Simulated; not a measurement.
## Geometry relaxation of Ta

The run: geometry relaxation of Ta (slab, 3 atoms in the cell). Method and program: DFT LDA, scalar-relativistic, plane waves, PAW, no spin polarisation.

The structure derives from an entry of the Crystallography Open Database. The input holds or restrains some coordinates. Figures and captions count atoms from 1; the log counts them from 0 in places.

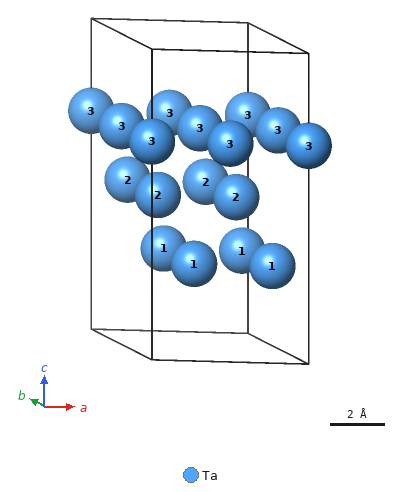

*The starting structure (spheres-only view of the 2 × 2 repeat of the cell, with the vacuum cut short, seen slightly off an axis; atoms are numbered from 1 in the order of the input). An atom can appear more than once, as a periodic image.*

## The input
```yaml
crystal:
  lattice:
    - [2.9275298913, 0.0, 0.0]
    - [-1.4637649457, 2.5353152562, 0.0]
    - [0.0, 0.0, 18.7806362936]
  atoms:
    - { symbol: Ta, position: [0.6666666667, 0.3333333333, 0.3727243258] }
    - { symbol: Ta, position: [0.3333333333, 0.6666666667, 0.5] }
    - { symbol: Ta, position: [0.0, 0.0, 0.6272756742] }
basis:
  ecutwfc: 420
kpoints:
  mp_grid: { grid: [12, 12, 1] }
hamiltonian:
  xc: lda
scf:
  occupations: { method: gaussian, width: 0.1 }
output:
  forces: true
  eigenvalues: true
relax:
  adjacent_minimum: "off"
  f_tol: 0.03
  max_steps: 50
  constraints: [{ sites: [0] }]
efield:
  axis: 3
  dipole_correction: true
  ramp_width: 0.04
```

Launch command:
```bash
dft run input.yaml --threads 1 --pin off --max-ram 3072MiB --backend cpu --events-out ev --progress --plain --runs-dir out
```

## Output
```
Engine: dft, aarch64-unknown-linux-gnu
Pseudopotentials: kind: paw
Pseudopotential: Ta, paw, valence charge 13, recommended cutoff 420 eV (normal), Ta.paw
Functional definition: SPW92
  exchange = slater_x
  correlation = pw_c
Crystal: 3 atoms, lattice volume = 139.394 Å³
Basis set: ecut = 420 eV, 2703 PW (Γ)
Bands: 24, of which v1, the nominal top of the filled ones, is band 20 counted from 1 (19 counted from 0)
Symmetry: 6 space group operations
k-points: 19 of 144 (time reversal used)
Non-local potential: Ta, projectors of the file, l = 0: 3, l = 1: 2, l = 2: 2, l = 3: 1
PAW form: soft (Blöchl's): semilocal exchange-correlation on the pseudo side does not see the compensation charge
PAW frozen core: Ta, regenerated for the run's functional, and the local potential with it (the file was generated under x = pbe(κ = 0.804, μ = 0.2195149727645171), c = pbe(β = 0.06672455060314922))
PAW one-centre angular grid: Ta, 590 points (default); XC on 64 Gauss nodes
Initial density: superposition of atomic densities (neutral atoms: chi_scale 0, normalization atom), corrected by the library's trained network
Initial wavefunctions: pseudopotential atomic-orbital guess
Functional: x = slater, c = lda
SCF iter   1: F=—  HF=-29044.530802 eV  |F-HF|=—  |Δ(HF+E_count)|=         —  Δρ=4.66e-3  dr2=7.53e-2  ethr=1.77e-3  p=0.000 e·Å  D=3.24e-14 V/Å  ΔV_dip=-0.00 eV  dr2_dipole=1.19e-5  V_vac-E_F(+/−)=5.21/5.21 eV  ⟨swp⟩=6.5  Hψ=2248  notcnv=0
efield: sawtooth ramp at fractional position 0.9800 (placed from the atoms, in the widest stretch of the axis that holds none; the zero of the levels goes with the place), width 0.0400; the density the first Hamiltonian is built on has a dipole p = 0.000 e·Å; the dipole correction subtracts the counter field D = 3.24e-14 V/Å, which shifts the + side's vacuum level by -0.00 eV against the − side's; the planar-averaged density in the ramp window peaks in size at 8.2e-5 e/Å³
preconditioner: auto → LDOS  [metal: Δε(μ)=0.056 eV  Ē_g=3.520 eV  σ=0.100 eV  W_gap=0.31  n_scr=12 (ndim 8)  ℏωp=12.2 eV  f_vac=0.515  D(μ)=4.90/eV (n_scr^D=32)  β→1.0]
SCF iter   2: F=—  HF=-29044.521654 eV  |F-HF|=—  |Δ(HF+E_count)|=   9.15e-3  Δρ=1.30e-3  dr2=2.46e-3  ethr=1.93e-4  p=0.000 e·Å  D=4.06e-5 V/Å  ΔV_dip=-0.00 eV  dr2_dipole=1.49e-5  V_vac-E_F(+/−)=5.12/5.12 eV  ⟨swp⟩=2.1  Hψ=727  notcnv=0
SCF iter   3: F=—  HF=-29044.521690 eV  |F-HF|=—  |Δ(HF+E_count)|=   3.61e-5  Δρ=4.85e-4  dr2=6.74e-4  ethr=6.31e-6  p=-0.000 e·Å  D=-1.76e-5 V/Å  ΔV_dip=0.00 eV  dr2_dipole=4.26e-8  V_vac-E_F(+/−)=5.05/5.05 eV  ⟨swp⟩=2.6  Hψ=790  notcnv=0
SCF iter   4: F=—  HF=-29044.521568 eV  |F-HF|=—  |Δ(HF+E_count)|=   1.22e-4  Δρ=1.41e-4  dr2=4.24e-5  ethr=1.73e-6  p=0.000 e·Å  D=3.07e-7 V/Å  ΔV_dip=-0.00 eV  dr2_dipole=1.46e-8  V_vac-E_F(+/−)=5.02/5.02 eV  ⟨swp⟩=2.3  Hψ=651  notcnv=0
iter 5 did not close the SCF: its close was put off for the readings that it lacked (scf_convergence_deferred on its scf_iter line)
SCF iter   5: F=-29044.521555 eV  HF=-29044.521561 eV  |F-HF|=5.94e-6  |Δ(HF+E_count)|=   7.42e-6  Δρ=3.54e-5  dr2=7.86e-6  ethr=1.09e-7  p=0.000 e·Å  D=4.79e-7 V/Å  ΔV_dip=-0.00 eV  dr2_dipole=1.08e-8  V_vac-E_F(+/−)=5.00/5.00 eV  ⟨swp⟩=2.6  Hψ=638  notcnv=0
SCF iter   6: F=-29044.521560 eV  HF=-29044.521561 eV  |F-HF|=3.92e-7  |Δ(HF+E_count)|=   1.22e-7  Δρ=1.14e-5  dr2=5.51e-7  ethr=2.01e-8  p=-0.000 e·Å  D=-2.92e-6 V/Å  ΔV_dip=0.00 eV  dr2_dipole=2.86e-9  V_vac-E_F(+/−)=5.00/5.00 eV  ⟨swp⟩=6.8  Hψ=2232  notcnv=0
SCF 1 converged in 6 iterations: F = -29044.521560 eV  dr2 = 5.51e-7
  greatest PAW one-centre occupation: 1.000 electrons in one spin orbital (limit 2), on the Ta atom at site 1 (counted from 0), in its partial waves of l = 0
relax step   1: F+E_penalty+E_count = -29044.52156015 eV  Δ(F+E_penalty+E_count) = +0.000e0 eV  max|allowed force component| = 2.819e-2 eV/Å  Δτ_max = 0.0000 Å  (6 SCF iters, dr2 threshold 2.25e-5 eV, accepted)
Initial density: handed on by an earlier stage of this run
Initial wavefunctions: those handed on with the density
iter 1 solved again at ethr=1.42e-9 eV; its pass at ethr=3.10e-3 eV (dr2=5.52e-7 eV) is discarded
SCF iter   1: F=—  HF=-29044.521561 eV  |F-HF|=—  |Δ(HF+E_count)|=         —  Δρ=1.15e-5  dr2=5.52e-7  ethr=1.42e-9  p=-0.000 e·Å  D=-2.92e-6 V/Å  ΔV_dip=0.00 eV  dr2_dipole=2.92e-9  V_vac-E_F(+/−)=5.00/5.00 eV  ⟨swp⟩=1.0  Hψ=1368  notcnv=0
efield: sawtooth ramp at fractional position 0.9800 (handed on by an earlier solve), width 0.0400; the density the first Hamiltonian is built on has a dipole p = -0.000 e·Å; the dipole correction subtracts the counter field D = -2.92e-6 V/Å, which shifts the + side's vacuum level by +0.00 eV against the − side's; the planar-averaged density in the ramp window peaks in size at 1.4e-5 e/Å³
preconditioner: auto → LDOS  [metal: Δε(μ)=0.060 eV  Ē_g=3.522 eV  σ=0.100 eV  W_gap=0.33  n_scr=12 (ndim 8)  ℏωp=12.2 eV  f_vac=0.515  D(μ)=4.85/eV (n_scr^D=32)  β→1.0]
SCF iter   2: F=—  HF=-29044.521561 eV  |F-HF|=—  |Δ(HF+E_count)|=   8.32e-9  Δρ=8.06e-6  dr2=4.13e-7  ethr=1.42e-9  p=0.000 e·Å  D=3.22e-6 V/Å  ΔV_dip=-0.00 eV  dr2_dipole=5.92e-9  V_vac-E_F(+/−)=5.00/5.00 eV  ⟨swp⟩=2.0  Hψ=752  notcnv=0
SCF iter   3: F=-29044.521561 eV  HF=-29044.521561 eV  |F-HF|=5.70e-9  |Δ(HF+E_count)|=   4.42e-8  Δρ=2.17e-6  dr2=1.55e-8  ethr=2.56e-10  p=-0.000 e·Å  D=-5.84e-7 V/Å  ΔV_dip=0.00 eV  dr2_dipole=2.64e-10  V_vac-E_F(+/−)=5.00/5.00 eV  ⟨swp⟩=3.9  Hψ=2002  notcnv=0
SCF 2 converged in 3 iterations: F = -29044.521561 eV  dr2 = 1.55e-8
relax step   2: F+E_penalty+E_count = -29044.52156050 eV  Δ(F+E_penalty+E_count) = -3.500e-7 eV  max|allowed force component| = 2.791e-2 eV/Å  Δτ_max = 0.0000 Å  (3 SCF iters, accepted)
```

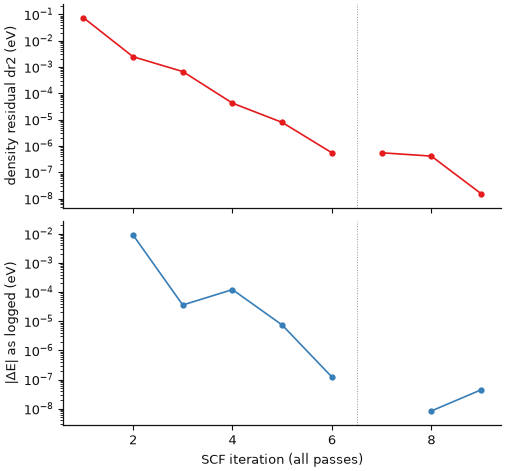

*Convergence of the self-consistent field: density residual dr2 and size of the energy change against the SCF iteration. The dotted lines part the SCF passes of the relaxation: geometry steps, rejected trials and re-solves on a re-selected basis.*

The passes take 6 and 3 iterations.

```
SCF converged after 3 iterations
Free energy (F): -29044.521561 eV
Harris-Foulkes:  -29044.521561 eV  (|F-HF|=5.70e-9)
Internal energy: -29044.497297 eV  (E = F + TS)
E sigma→0 (E₀):  -29044.509429 eV
Entropy (-TS):   -0.024264 eV (-8.088 meV/atom)
Fermi energy:    4.346265 eV
Dipole field:    D = 0.000026 V/Å  (p = 0.000020 e·Å, saw-weighted, corrected)
Work function:   Φ+ = 4.9999 eV   Φ− = 5.0004 eV
Levels:          The Fermi level and band energies are counted from a zero that moves with the ramp; work functions are not
--- Per-component energies (eV) ---
  E_band       = -881.611765
  E_kinetic    = 1093.761366
  E_local      = -24766.990875  (includes V_loc(G=0)·N_el)
  E_nonlocal   = 61.627199
  E_hartree    = 11844.898408
  E_xc         = -646.672903
  E_vxc        = -607.296839  (∫ρ·V_xc dr)
  E_paw        = -24445.717567  (= ΣΔE_a)
  E_vpaw       = -352.494324  (= ΣTr[D̂ρ^β])
  E_aug_tail   = 0.000438  (compensation charges beyond the density's cutoff)
  E_efield     = 0.000000  (sawtooth field / dipole correction)
  E_vefield    = 0.000000  (∫n·V_field dr)
  E_ewald      = 7813.819927
  E_core_change = 0.776708  (= ΣΔE_core)
  E_smearing   = -0.024264  (= −TS)
  E_closure    = -0.000000  (closes the sum)
  Σ components = -29044.521561   (vs F -29044.521561, Δ=0.00e0)
--- Forces (eV/Å), atoms counted from 1 ---
  atom   1  Ta    -0.00000000    -0.00000000     0.02786872
  atom   2  Ta     0.00000000     0.00000000     0.00002094
  atom   3  Ta    -0.00000000     0.00000000    -0.02791009
  max |Σ_I F_I| component: 2.04e-5 eV/Å
--- Band table (eV; the first three rows and the last of 19) ---
  k-point 0: bands = ["-63.2733", "-63.2586", "-63.1494", "-30.2502", "-29.8830", "-29.3769", "-29.2970", "-29.2970", "-29.2527", "-29.2527", "-29.1793", "-29.1793", "-3.2767", "-1.6386", "-0.6520", "3.6065", "4.0967", "4.2163", "4.6529", "4.6529", "4.9901", "4.9901", "5.0246", "5.1819"]
  k-point 1: bands = ["-63.2675", "-63.2536", "-63.1452", "-30.2305", "-29.8807", "-29.4089", "-29.3573", "-29.3157", "-29.2908", "-29.2677", "-29.2414", "-29.1907", "-3.0196", "-1.3789", "-0.3761", "3.5081", "3.9558", "4.2556", "4.2619", "4.8604", "4.8839", "4.9402", "5.0410", "5.1602"]
  k-point 2: bands = ["-63.2517", "-63.2399", "-63.1335", "-30.1769", "-29.8845", "-29.5565", "-29.5120", "-29.4029", "-29.3656", "-29.3334", "-29.3084", "-29.2227", "-2.3097", "-0.6895", "0.3561", "3.1019", "3.4125", "3.7012", "4.2409", "4.3847", "4.7731", "5.1793", "5.5235", "5.5496"]
  k-point 18: bands = ["-63.1739", "-63.1739", "-63.0785", "-30.0428", "-30.0416", "-30.0416", "-29.9072", "-29.8681", "-29.8681", "-29.6009", "-29.6009", "-29.4566", "1.7995", "1.8021", "1.8021", "2.6346", "2.6346", "3.8220", "4.1462", "4.1462", "4.1727", "4.2356", "6.6941", "6.6941"]
--- Relaxed structure (2 steps of the walk, 2 accepted, 0 SCFs on fresh bases) ---
  F+E_penalty+E_count = -29044.52156050 eV   max|allowed force component| = 2.791e-2 eV/Å
  atoms:
    - { symbol: Ta, position: [0.6666666666666665, 0.33333333333333326, 0.3727243257999999] }
    - { symbol: Ta, position: [0.33333333333333326, 0.6666666666666666, 0.4999999999999999] }
    - { symbol: Ta, position: [0.0, 0.0, 0.6272756741999999] }
```

## Trajectory as extended XYZ (Å, eV, eV/Å), 2 frames, from step=1 to step=2
```
3
Lattice="2.9275 0.0000 0.0000 -1.4638 2.5353 0.0000 0.0000 0.0000 18.7806" Properties=species:S:1:pos:R:3:forces:R:3 step=1 energy=-29044.52156
Ta    1.4638    0.8451    7.0000    0.0000   0.0000   0.0280
Ta    0.0000    1.6902    9.3903    0.0000   0.0000   0.0001
Ta    0.0000    0.0000   11.7806    0.0000   0.0000  -0.0282
3
Lattice="2.9275 0.0000 0.0000 -1.4638 2.5353 0.0000 0.0000 0.0000 18.7806" Properties=species:S:1:pos:R:3:forces:R:3 step=2 energy=-29044.52156
Ta    1.4638    0.8451    7.0000    0.0000   0.0000   0.0279
Ta    0.0000    1.6902    9.3903    0.0000   0.0000   0.0000
Ta    0.0000    0.0000   11.7806    0.0000   0.0000  -0.0279
```

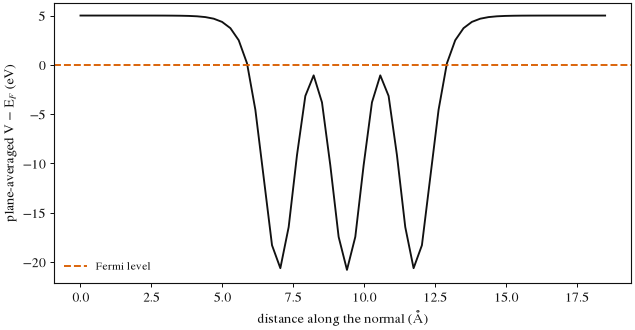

*Plane average of the electrostatic potential energy of an electron across the cell, from the Fermi level.*

The vacuum level lies 5.00 eV above the Fermi level.

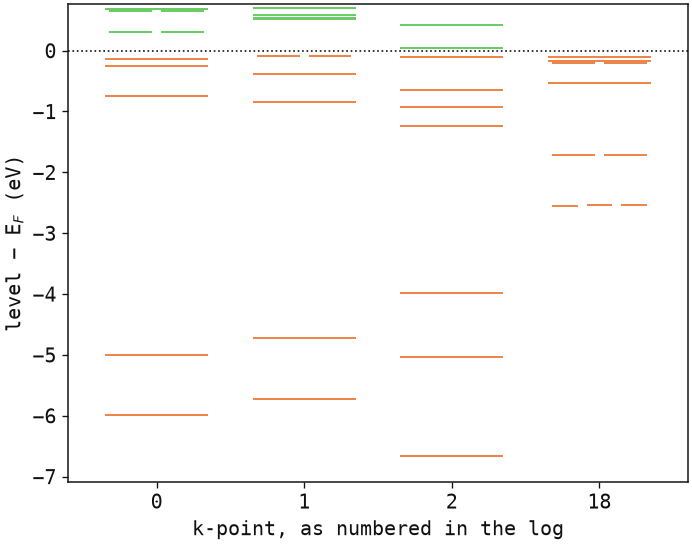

*Kohn–Sham levels near the Fermi level (dotted) at the few k-points that the log prints; levels within 0.02 eV of each other stand side by side.*

The system is metallic on the full mesh.

## Summary

```csv
quantity,value
outcome,converged under the restraints of the input
electrons treated,39
free energy,−29044.5216 eV
"work function, top face",5.00 eV
"work function, bottom face",5.00 eV
Fermi energy,4.346 eV
gap on the k-point mesh,none (metallic)
final volume,139.39 Å³
work function (upper face),5.00 eV
"largest force (length of the vector) at the end, held atoms and coordinates included",0.028 eV/Å
hardware,"1 thread of Arm Neoverse V1, 24 GiB of memory available, shared host"
wall time,11 s
peak memory,0.33 GiB
```

Spin–orbit coupling is left out, which matters for Ta.
